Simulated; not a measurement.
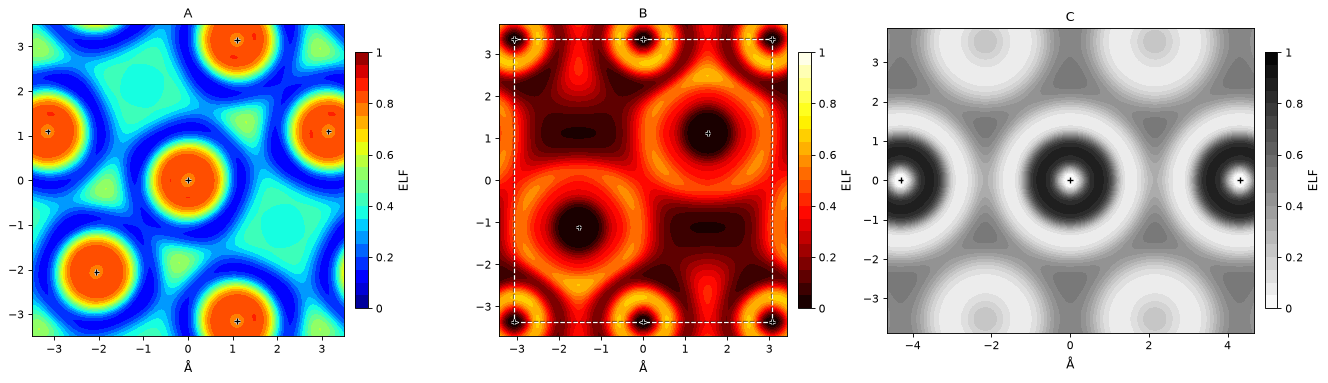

The ELF of 3 systems, each on a plane through atoms (crosses mark nuclei in the plane).

All numbers below come from an electronic-structure code, DFT PBEsol, scalar-relativistic, plane waves, PAW.

System 1: Hf2Ni, the (001) plane of the conventional cell. Space group I4/mcm; changed on purpose from its base cell (volume × 0.97, shape and atoms relaxed); computed pressure about 5 GPa in this cell; computed without spin polarisation.

System 2: TiSb, the (110) plane of the conventional cell. Space group P6₃/mmc; changed on purpose from its base cell (volume × 0.94, shape and atoms relaxed); computed pressure about 7 GPa in this cell; computed without spin polarisation.

```
CELL_PARAMETERS angstrom
3.88162 0.00000 0.00000
-1.94081 3.36158 0.00000
0.00000 0.00000 6.13863
ATOMIC_POSITIONS crystal
Ti 0.00000 0.00000 0.00000
Ti 0.00000 0.00000 0.50000
Sb 0.33333 0.66667 0.25000
Sb 0.66667 0.33333 0.75000
```

System 3: Sr, the (010) plane of the conventional cell. Space group P6₃/mmc.

```xyz
2
Lattice="4.3100 0.0000 0.0000 -2.1550 3.7326 0.0000 0.0000 0.0000 7.0500" Properties=species:S:1:pos:R:3 pbc="T T T"
Sr    0.0000    2.4884    1.7625
Sr    2.1550    1.2442    5.2875
```

### Which map belongs to which system?

Panel A is system 1, Hf2Ni: the plane holds Hf. Hf–Hf (2.90 Å): the ELF is about 0.15 at the midpoint (no shared electron pair shows on this line). Panel B is system 2, TiSb: the plane holds Ti and Sb. Ti–Sb (2.72 Å): the ELF reaches about 0.55 near the midpoint. Panel C is system 3, Sr: the plane holds Sr. Sr–Sr (4.31 Å): the ELF is about 0.30 at the midpoint: no localised pair shows between them.

Wall time of the runs, where recorded: PBEsol single point (2 atoms), 11 s on one thread of Arm Neoverse V1; PBEsol fixed-volume relaxation (4 atoms), 39 s on one thread of Arm Neoverse V2. Launch command: `dft run input.yaml --threads 1 --pin off --max-ram 2560MiB --backend cpu --events-out ev --progress --plain --runs-dir out`. The times give a sense of scale, and aren't a controlled comparison. The hosts were shared, so the times are rough. The program was a development build.
